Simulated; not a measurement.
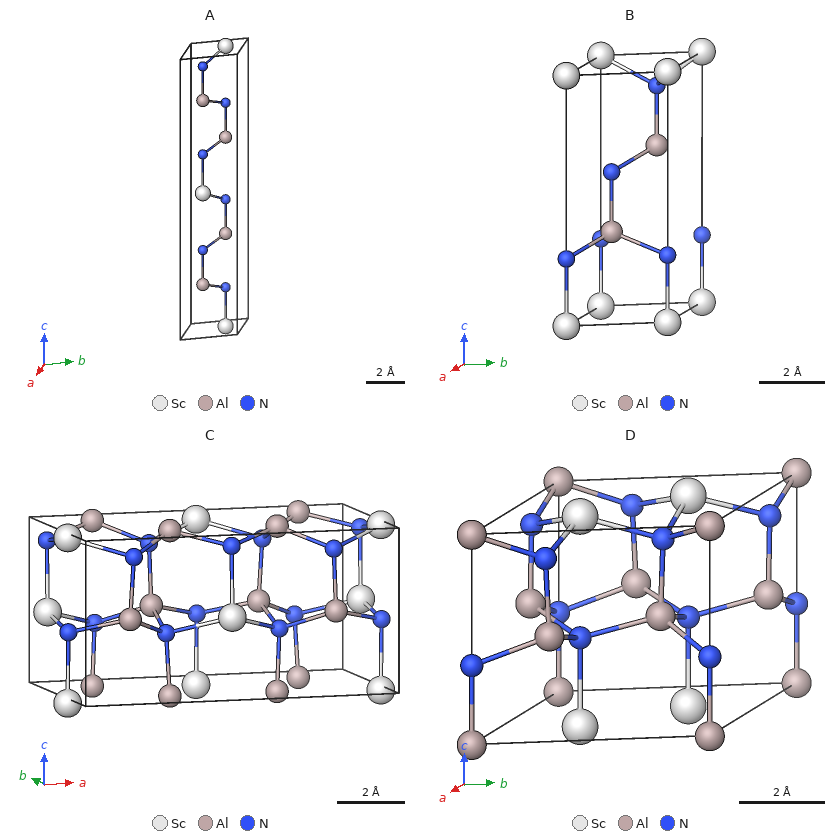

Four structures of ScAl2N3, each relaxed to rest (conventional cells in solid outline, small ones repeated, each panel with its own scale). Method: DFT PBE, scalar-relativistic, plane waves, PAW, without spin polarisation.

Question: Give the type and space group of each panel.

Answer: A: 12 atoms a cell on a primitive hexagonal lattice, P6_3mc; B: 6 atoms a cell on a primitive hexagonal lattice, P3m1; C: 24 atoms a cell on a base-centred orthorhombic lattice, Cmc2_1; D: 12 atoms a cell on a primitive hexagonal lattice, P31m.

Question: Rank them by energy, lowest first.

Answer: C, then D (+42 meV/atom), A (+61 meV/atom) and B (+96 meV/atom), energies at zero smearing.

Question: Collect the results in a table.

Answer:
| panel | structure | E − E(lowest) (meV/atom) | volume (Å³/atom) | gap (eV) |
| --- | --- | --- | --- | --- |
| C | Cmc2_1 | 0 | 11.7 | 2.99 |
| D | P31m | 42 | 11.9 | 3.47 |
| A | P6_3mc | 61 | 11.9 | 3.22 |
| B | P3m1 | 96 | 11.9 | 2.94 |

Some of these may be structure types tried for this composition rather than known phases, and the most stable form need not be among them. Gaps are taken on the k-mesh, the band path or extra points of each run.

Cost: 4 timed runs behind this (inputs of 6 to 12 atoms) needed 51 s to 2.7 min of wall time each, on 1 to 2 threads of Arm Neoverse V2 or Intel Xeon at 2.5 GHz (Skylake/Cascade Lake). Launch command of the longest: `dft run input.yaml --threads 1 --pin off --max-ram 2560MiB --backend cpu --events-out ev --progress --plain --runs-dir out`. The hosts were shared, and the program was a development build.
